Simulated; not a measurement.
# Run report: Nb3Si, geometry relaxation (part 2 of 3)

Nb3Si (interface cell, 20 atoms in the cell); DFT PBE, scalar-relativistic, plane waves, PAW, no spin polarisation; cutoff 420 eV, 9×9×3 k-mesh, Gaussian smearing of 0.1 eV. The structure derives from an entry of the Crystallography Open Database. It belongs to a series of runs on one base structure; here: symmetric tilt boundary Sigma 3 (1 1 1), mirror on the next plane, shift [0, 0].

Geometry of the input (Å; fractional positions):
```
5.7551  0.0000  0.0000
-2.8776  4.9841  0.0000
0.0000  0.0000  14.0971
Nb 0.5000  0.5000  0.3335
Nb 0.8333  0.1667  0.1668
Nb 0.1667  0.8333  1.0000
Nb 0.5000  0.0000  0.3335
Nb 0.1667  0.3333  1.0000
Nb 0.8333  0.6667  0.1668
Nb 0.6667  0.8333  1.0000
Nb 0.3333  0.1667  0.1668
Si 0.6667  0.3333  1.0000
Si 0.3333  0.6667  0.1668
Nb -0.0000  0.5000  0.3335
Si 1.0000  1.0000  0.3335
Nb 0.5000  0.5000  0.6665
Nb 0.8333  0.1667  0.8332
Nb 0.5000  0.0000  0.6665
Nb 0.8333  0.6667  0.8332
Nb 0.3333  0.1667  0.8332
Si 0.3333  0.6667  0.8332
Nb -0.0000  0.5000  0.6665
Si 1.0000  1.0000  0.6665
```

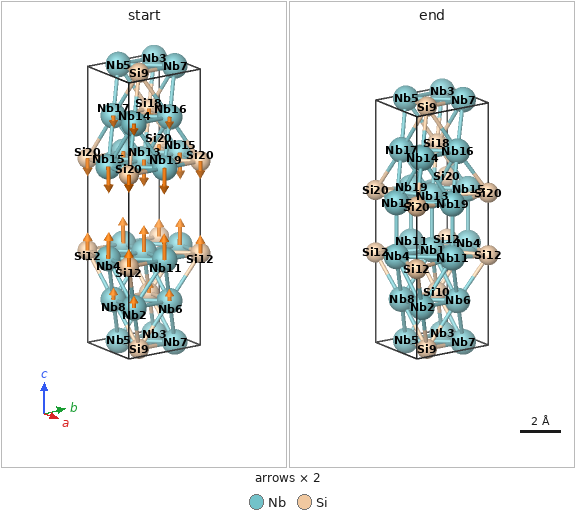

*Before (left) and after (right) the relaxation, at one scale (ball-and-stick view of the cell of the calculation, seen slightly off an axis). The orange arrows give the displacements (without the part carried along by the change of the cell), magnified 2 times.*

After 9 geometry steps the energy has fallen by 3.154 eV per cell of the calculation. Largest force component: 0.42 eV/Å at the start, 0.014 eV/Å at the end. Pressure: −4.73 GPa at the start and −4.10 GPa at the end. The line search rejected the trial step at point 5 (counted from 0) and went back. The largest moves relative to the cell, 0.68 Å, are those of Nb1, Nb4, Nb11, Nb13, Nb15 and Nb19. Largest moves by element: Nb 0.68 Å, Si 0.46 Å. Cell: a = b stay at 5.755 Å, c 14.097 → 12.373 Å (−12.2 %). Volume −12.2 %. Among the contacts that change: Nb11–Nb19 4.694 → 2.755 Å, Nb14–Si20 2.878 → 2.775 Å, Nb13–Nb16 2.878 → 2.940 Å, Nb3–Si10 2.879 → 2.936 Å. New near contacts form: Nb11–Nb19 (4.69 → 2.75 Å), Nb1–Nb13 (4.69 → 2.75 Å), Nb4–Nb15 (4.69 → 2.75 Å). A last SCF at the same geometry on a re-selected plane-wave basis shifts the energy by +4.9 meV per cell of the calculation. (Atoms are counted from 1 in the order of the input.)

```
basis re-selected at this cell: Δ(F+E_penalty+E_count) = +4.903e-3 eV, ΔP = -0.010 GPa vs the last step (what re-selecting the basis moved, of the pressure what is left beyond the Pulay correction that the steps carried, after the strain that the cell walked since its last selection, with what the two solves' SCF thresholds leave and, on support functions, any second-order correction that the steps lacked; it is no measure of the basis error at this ecutwfc). The dense FFT grid was sized anew with the basis: this SCF ran on 40×40×90 points, the steps before it on 40×40×96, so part of this shift can come from that change (see relax.cell in the input reference). This SCF's stress stands 4.58e-2 GPa from its target on what of the cell is left free (relax.cell.stress_tol is 1.00e-1 GPa) and its largest allowed force component is 1.44e-2 eV/Å (relax.f_tol is 2.00e-2 eV/Å): within both
SCF converged after 6 iterations
Free energy (F): -71465.003106 eV
Harris-Foulkes:  -71465.003106 eV  (|F-HF|=0.00e0)
Internal energy: -71464.926664 eV  (E = F + TS)
E sigma→0 (E₀):  -71464.964885 eV
Entropy (-TS):   -0.076443 eV (-3.822 meV/atom)
Fermi energy:    15.769248 eV
--- Per-component energies (eV) ---
  E_band       = -1270.774208
  E_kinetic    = 6119.957450
  E_local      = -12943.564210  (includes V_loc(G=0)·N_el)
  E_nonlocal   = 1925.168786
  E_hartree    = 4340.979960
  E_xc         = -2908.691886
  E_vxc        = -3428.101410  (∫ρ·V_xc dr)
  E_paw        = -48665.055704  (= ΣΔE_a)
  E_vpaw       = -1626.194881  (= ΣTr[D̂ρ^β])
  E_aug_tail   = 0.000114  (compensation charges beyond the density's cutoff)
  E_ewald      = -19333.721173
  E_smearing   = -0.076443  (= −TS)
  E_closure    = -0.000000  (closes the sum)
  Σ components = -71465.003106   (vs F -71465.003106, Δ=0.00e0)
--- Forces (eV/Å), atoms counted from 1 ---
  atom   1  Nb    -0.00176128     0.00101687    -0.00132367
  atom   2  Nb    -0.01251127     0.00722338     0.00580863
  atom   3  Nb    -0.00013353     0.00007709     0.00000000
  atom   4  Nb     0.00000000    -0.00203375    -0.00132367
  atom   5  Nb    -0.00000000    -0.00015419    -0.00000000
  atom   6  Nb     0.00000000    -0.01444677     0.00580863
  atom   7  Nb     0.00013353     0.00007709    -0.00000000
  atom   8  Nb     0.01251127     0.00722338     0.00580863
  atom   9  Si     0.00000000    -0.00000000     0.00000000
  atom  10  Si     0.00000000    -0.00000000     0.00211118
  atom  11  Nb     0.00176128     0.00101687    -0.00132367
  atom  12  Si     0.00000000     0.00000000    -0.00589852
  atom  13  Nb    -0.00176128     0.00101687     0.00132367
  atom  14  Nb    -0.01251127     0.00722338    -0.00580863
  atom  15  Nb     0.00000000    -0.00203375     0.00132367
  atom  16  Nb     0.00000000    -0.01444677    -0.00580863
  atom  17  Nb     0.01251127     0.00722338    -0.00580863
  atom  18  Si    -0.00000000    -0.00000000    -0.00211118
  atom  19  Nb     0.00176128     0.00101687     0.00132367
  atom  20  Si     0.00000000     0.00000000     0.00589852
  max |Σ_I F_I| component: 4.55e-18 eV/Å
--- Stress (GPa, compression-positive) ---
       -6.120432       0.000000       0.000000
       -0.000000      -6.120432      -0.000000
        0.000000      -0.000000      -0.045839
  P = ⅓ Tr σ = -4.0956 GPa (-40.956 kbar)
--- Band table (eV; the first three rows and the last of 24) ---
  k-point 0: bands = ["-39.0007", "-38.9256", "-38.8779", "-38.8448", "-38.8448", "-38.8154", "-38.7685", "-38.7685", "-38.7474", "-38.7018", "-38.7018", "-38.6789", "-38.6789", "-38.6323", "-38.6323", "-15.6720", "-15.6059", "-15.5945", "-15.4785", "-15.4625", "-15.4219", "-15.3843", "-15.3843", "-15.3676", "-15.3676", "-15.3365", "-15.3365", "-15.3241", "-15.2542", "-15.2542", "-15.2325", "-15.2325", "-15.0720", "-15.0720", "-14.8739", "-14.8739", "-14.8362", "-14.8149", "-14.7749", "-14.7081", "-14.6960", "-14.6960", "-14.6694", "-14.6473", "-14.6473", "-14.5654", "-14.4760", "-14.4760", "-14.4709", "-14.4659", "-14.4659", "-14.4303", "-14.4098", "-14.4098", "-14.3441", "-14.3441", "-14.3347", "-14.3347", "-14.3273", "-14.3273", "6.3195", "6.9733", "7.3733", "7.4926", "8.0531", "11.1867", "11.3720", "11.4335", "11.6895", "11.8987", "12.4249", "12.4249", "12.5326", "12.5370", "12.5370", "12.6153", "12.6153", "12.8202", "12.8202", "12.8774", "13.0520", "13.0520", "13.1048", "13.1515", "13.1515", "13.3927", "13.6170", "13.6170", "13.7465", "13.7465", "13.9206", "13.9712", "13.9712", "13.9725", "13.9725", "14.1067", "14.3770", "14.7167", "14.7167", "15.3408", "15.3540", "15.3540", "15.3854", "15.3854", "15.4677", "15.6374", "15.6374", "16.0556", "16.3185", "16.4304", "16.8724", "16.8724", "16.9034", "17.0091", "17.0601", "17.0601", "17.3502", "17.3502", "17.3580", "17.3580", "17.5116", "17.5571", "17.5571", "17.6733", "17.6733", "17.9242", "17.9242", "17.9563", "17.9890"]
  k-point 1: bands = ["-38.9997", "-38.9306", "-38.8695", "-38.8447", "-38.8447", "-38.8207", "-38.7688", "-38.7688", "-38.7463", "-38.7003", "-38.7003", "-38.6804", "-38.6804", "-38.6321", "-38.6321", "-15.6767", "-15.6149", "-15.5891", "-15.5084", "-15.4380", "-15.4226", "-15.4226", "-15.4217", "-15.3520", "-15.3520", "-15.3052", "-15.3052", "-15.2576", "-15.2576", "-15.2499", "-15.1939", "-15.1939", "-15.1233", "-15.1233", "-15.0321", "-14.8739", "-14.8739", "-14.7647", "-14.7360", "-14.7315", "-14.7315", "-14.6398", "-14.6368", "-14.5799", "-14.5738", "-14.5738", "-14.4951", "-14.4951", "-14.4748", "-14.4748", "-14.4735", "-14.4683", "-14.4126", "-14.4126", "-14.3444", "-14.3444", "-14.3343", "-14.3343", "-14.3272", "-14.3272", "6.3942", "6.7770", "7.4837", "7.5062", "8.0795", "11.1172", "11.2535", "11.3262", "11.9101", "12.1416", "12.3183", "12.4439", "12.4439", "12.5182", "12.5182", "12.6388", "12.6388", "12.6583", "12.7568", "12.7568", "13.1101", "13.1101", "13.1544", "13.2703", "13.2703", "13.4037", "13.4037", "13.6732", "13.6989", "13.6989", "13.9340", "13.9663", "13.9663", "14.0902", "14.0902", "14.1780", "14.4631", "14.8309", "14.8309", "15.1365", "15.1365", "15.1621", "15.4824", "15.5306", "15.5306", "15.6313", "15.6313", "15.9232", "16.0339", "16.5984", "16.7897", "16.7897", "16.8006", "16.9177", "16.9177", "17.3245", "17.3245", "17.4986", "17.5306", "17.5330", "17.5330", "17.6023", "17.6023", "17.6066", "17.7238", "17.7238", "17.8963", "17.8963", "17.9548"]
  k-point 2: bands = ["-38.9966", "-38.9215", "-38.8736", "-38.8488", "-38.8448", "-38.8120", "-38.7724", "-38.7685", "-38.7448", "-38.7059", "-38.7019", "-38.6827", "-38.6789", "-38.6353", "-38.6322", "-15.6492", "-15.5829", "-15.5745", "-15.4556", "-15.4521", "-15.4031", "-15.3864", "-15.3805", "-15.3580", "-15.3491", "-15.3360", "-15.3210", "-15.3172", "-15.2446", "-15.2374", "-15.2279", "-15.2151", "-15.0726", "-15.0625", "-14.9020", "-14.8777", "-14.8168", "-14.8123", "-14.7860", "-14.7315", "-14.6975", "-14.6969", "-14.6872", "-14.6519", "-14.6330", "-14.5716", "-14.5082", "-14.4852", "-14.4802", "-14.4769", "-14.4671", "-14.4413", "-14.4243", "-14.4156", "-14.3736", "-14.3692", "-14.3509", "-14.3480", "-14.3477", "-14.3258", "6.3978", "7.0394", "7.4281", "7.5374", "8.0985", "11.2247", "11.4265", "11.5001", "11.7221", "11.8786", "12.2010", "12.2258", "12.3611", "12.4740", "12.5260", "12.6121", "12.6221", "12.8873", "12.9266", "12.9914", "13.0398", "13.0810", "13.1108", "13.1770", "13.2188", "13.4004", "13.5913", "13.6551", "13.6905", "13.7589", "13.8388", "13.9801", "14.0468", "14.0793", "14.1175", "14.2247", "14.3466", "14.6959", "14.6965", "15.3098", "15.3310", "15.3528", "15.3950", "15.4105", "15.4374", "15.5375", "15.5957", "16.0739", "16.2871", "16.2973", "16.5763", "16.7905", "16.8401", "16.8795", "16.9795", "16.9964", "17.1948", "17.4239", "17.4946", "17.5157", "17.5298", "17.6128", "17.7137", "17.8055", "17.8173", "17.8756", "17.9651", "17.9729", "18.0131"]
  k-point 23: bands = ["-38.9333", "-38.9113", "-38.8608", "-38.8474", "-38.8327", "-38.8157", "-38.7676", "-38.7599", "-38.7515", "-38.7450", "-38.7349", "-38.6814", "-38.6799", "-38.6609", "-38.6437", "-15.4720", "-15.4269", "-15.3935", "-15.2847", "-15.2817", "-15.2695", "-15.2626", "-15.2403", "-15.2149", "-15.1956", "-15.1795", "-15.1669", "-15.1260", "-15.1237", "-15.1216", "-15.0816", "-15.0722", "-15.0272", "-15.0232", "-14.9996", "-14.9108", "-14.9003", "-14.8784", "-14.8747", "-14.8741", "-14.8365", "-14.8252", "-14.8050", "-14.7495", "-14.7490", "-14.7310", "-14.6737", "-14.6665", "-14.6163", "-14.6022", "-14.6016", "-14.5755", "-14.5489", "-14.5252", "-14.5099", "-14.4781", "-14.4266", "-14.4250", "-14.4099", "-14.4079", "7.6840", "7.7281", "7.8129", "7.8176", "8.4390", "10.8549", "11.0589", "11.1556", "11.4363", "11.4698", "11.6490", "12.0257", "12.1245", "12.1261", "12.3472", "12.5028", "12.5693", "12.6301", "12.9794", "13.0523", "13.0577", "13.2266", "13.3233", "13.3529", "13.5410", "14.1266", "14.1334", "14.1985", "14.2529", "14.2731", "14.3005", "14.3584", "14.3997", "14.5101", "14.6579", "14.7165", "14.7344", "14.8651", "14.9521", "15.0388", "15.0535", "15.0587", "15.0960", "15.3193", "15.3388", "15.4560", "15.5040", "15.6642", "15.8782", "16.0762", "16.1174", "16.4412", "16.4956", "16.5035", "16.7614", "16.8511", "16.9595", "17.0606", "17.0727", "17.0967", "17.1652", "17.3570", "17.4725", "17.6917", "17.7919", "17.8126", "17.9726", "18.0142", "18.0701"]
--- Relaxed structure (10 steps of the walk, 9 accepted, 1 SCFs on fresh bases) ---
  F+E_penalty+E_count = -71465.00310629 eV   max|allowed force component| = 1.445e-2 eV/Å   (the final SCF, on the basis selected at the relaxed cell)
  cell:  # Å, volume = 354.8978 Å³
    - [5.755120634968806, 3.3821635707825506e-96, 0.0]
    - [-2.877560317484403, 4.984080671727015, 0.0]
    - [0.0, 0.0, 12.37268152537043]
  atoms:
    - { symbol: Nb, position: [0.5015448133213246, 0.4984551866786753, 0.3886702283874154] }
    - { symbol: Nb, position: [0.83232102625658, 0.1676789737434198, 0.19190905816841755] }
    - { symbol: Nb, position: [0.1637407325862812, 0.8362592674137187, 1.0] }
    - { symbol: Nb, position: [0.5015448133213246, 0.003089626642649254, 0.3886702283874154] }
    - { symbol: Nb, position: [0.16374073258628116, 0.3274814651725622, 1.0] }
    - { symbol: Nb, position: [0.8323210262565801, 0.66464205251316, 0.19190905816841755] }
    - { symbol: Nb, position: [0.6725185348274376, 0.8362592674137187, 1.0] }
    - { symbol: Nb, position: [0.3353579474868398, 0.1676789737434198, 0.19190905816841755] }
    - { symbol: Si, position: [0.6666666666666666, 0.3333333333333332, 1.0] }
    - { symbol: Si, position: [0.3333333333333333, 0.6666666666666665, 0.19405281082377226] }
    - { symbol: Nb, position: [-0.0030896266426492236, 0.4984551866786753, 0.3886702283874154] }
    - { symbol: Si, position: [0.9999999999999998, 0.9999999999999997, 0.37095417333726066] }
    - { symbol: Nb, position: [0.5015448133213246, 0.4984551866786753, 0.6113297716125844] }
    - { symbol: Nb, position: [0.83232102625658, 0.1676789737434198, 0.8080909418315826] }
    - { symbol: Nb, position: [0.5015448133213246, 0.003089626642649261, 0.6113297716125844] }
    - { symbol: Nb, position: [0.8323210262565801, 0.66464205251316, 0.8080909418315826] }
    - { symbol: Nb, position: [0.3353579474868398, 0.1676789737434198, 0.8080909418315826] }
    - { symbol: Si, position: [0.3333333333333333, 0.6666666666666665, 0.8059471891762277] }
    - { symbol: Nb, position: [-0.0030896266426492236, 0.4984551866786753, 0.6113297716125844] }
    - { symbol: Si, position: [0.9999999999999998, 0.9999999999999997, 0.6290458266627393] }
--- Löwdin populations: 20 sites ---
  site symbol       q [e]
     0     Nb     12.8978
     1     Nb     12.8699
     2     Nb     12.8683
     3     Nb     12.8978
     4     Nb     12.8683
     5     Nb     12.8699
     6     Nb     12.8683
     7     Nb     12.8699
     8     Si      4.1880
     9     Si      4.1614
    10     Nb     12.8978
    11     Si      4.1701
    12     Nb     12.8978
    13     Nb     12.8699
    14     Nb     12.8978
    15     Nb     12.8699
    16     Nb     12.8699
    17     Si      4.1614
    18     Nb     12.8978
    19     Si      4.1701
  spilling = 0.004362 (of n_electrons = 215.000000)
```

Trajectory as extended XYZ (Å, eV, eV/Å), 11 frames, from step=1 to step=11:
```
20
Lattice="5.7551 0.0000 0.0000 -2.8776 4.9841 0.0000 0.0000 0.0000 14.0971" Properties=species:S:1:pos:R:3:forces:R:3 step=1 energy=-71461.85419 pressure_GPa=-4.73
Nb    1.4388    2.4920    4.7014   -0.3654   0.2110  -0.0125
Nb    4.3163    0.8307    2.3519   -0.0687   0.0397   0.1545
Nb   -1.4388    4.1534   14.0971   -0.1578   0.0911   0.0000
Nb    2.8776    0.0000    4.7014    0.0000  -0.4220  -0.0125
Nb    0.0000    1.6614   14.0971    0.0000  -0.1822   0.0000
Nb    2.8776    3.3227    2.3519    0.0000  -0.0794   0.1545
Nb    1.4388    4.1534   14.0971    0.1578   0.0911   0.0000
Nb    1.4388    0.8307    2.3519    0.0687   0.0397   0.1545
Si    2.8776    1.6614   14.0971    0.0000   0.0000   0.0000
Si    0.0000    3.3227    2.3519    0.0000   0.0000   0.3242
Nb   -1.4388    2.4920    4.7014    0.3654   0.2110  -0.0125
Si    2.8776    4.9841    4.7014    0.0000   0.0000   0.3256
Nb    1.4388    2.4920    9.3957   -0.3654   0.2110   0.0125
Nb    4.3163    0.8307   11.7452   -0.0687   0.0397  -0.1545
Nb    2.8776    0.0000    9.3957    0.0000  -0.4220   0.0125
Nb    2.8776    3.3227   11.7452    0.0000  -0.0794  -0.1545
Nb    1.4388    0.8307   11.7452    0.0687   0.0397  -0.1545
Si    0.0000    3.3227   11.7452    0.0000   0.0000  -0.3242
Nb   -1.4388    2.4920    9.3957    0.3654   0.2110   0.0125
Si    2.8776    4.9841    9.3957    0.0000   0.0000  -0.3256
20
Lattice="5.7551 0.0000 0.0000 -2.8776 4.9841 0.0000 0.0000 0.0000 13.5304" Properties=species:S:1:pos:R:3:forces:R:3 step=2 energy=-71462.36881 pressure_GPa=-2.95
Nb    1.3867    2.5221    4.6139    0.0674  -0.0389   0.6351
Nb    4.3104    0.8341    2.3417    0.1158  -0.0668  -0.0826
Nb   -1.4598    4.1655   13.5304    0.1180  -0.0681   0.0000
Nb    2.8776   -0.0601    4.6139    0.0000   0.0778   0.6351
Nb    0.0000    1.6371   13.5304    0.0000   0.1362   0.0000
Nb    2.8776    3.3159    2.3417    0.0000   0.1337  -0.0826
Nb    1.4598    4.1655   13.5304   -0.1180  -0.0681   0.0000
Nb    1.4447    0.8341    2.3417   -0.1158  -0.0668  -0.0826
Si    2.8776    1.6614   13.5304    0.0000   0.0000   0.0000
Si    0.0000    3.3227    2.3418    0.0000   0.0000  -0.1718
Nb   -1.3867    2.5221    4.6139   -0.0674  -0.0389   0.6351
Si    2.8776    4.9841    4.6994    0.0000   0.0000   0.0280
Nb    1.3867    2.5221    8.9165    0.0674  -0.0389  -0.6351
Nb    4.3104    0.8341   11.1887    0.1158  -0.0668   0.0826
Nb    2.8776   -0.0601    8.9165    0.0000   0.0778  -0.6351
Nb    2.8776    3.3159   11.1887    0.0000   0.1337   0.0826
Nb    1.4447    0.8341   11.1887   -0.1158  -0.0668   0.0826
Si    0.0000    3.3227   11.1886    0.0000   0.0000   0.1718
Nb   -1.3867    2.5221    8.9165   -0.0674  -0.0389  -0.6351
Si    2.8776    4.9841    8.8310    0.0000   0.0000  -0.0280
```

The PBE cell relaxation behind this (20 atoms in its input) took 7.3 min (wall time) on 4 threads of Arm Neoverse V2. Command: `dft run input.yaml --threads 4 --pin off --max-ram 9216MiB --backend cpu --events-out ev --progress --plain --runs-dir out`. The host was shared with other jobs. The program was a development build.
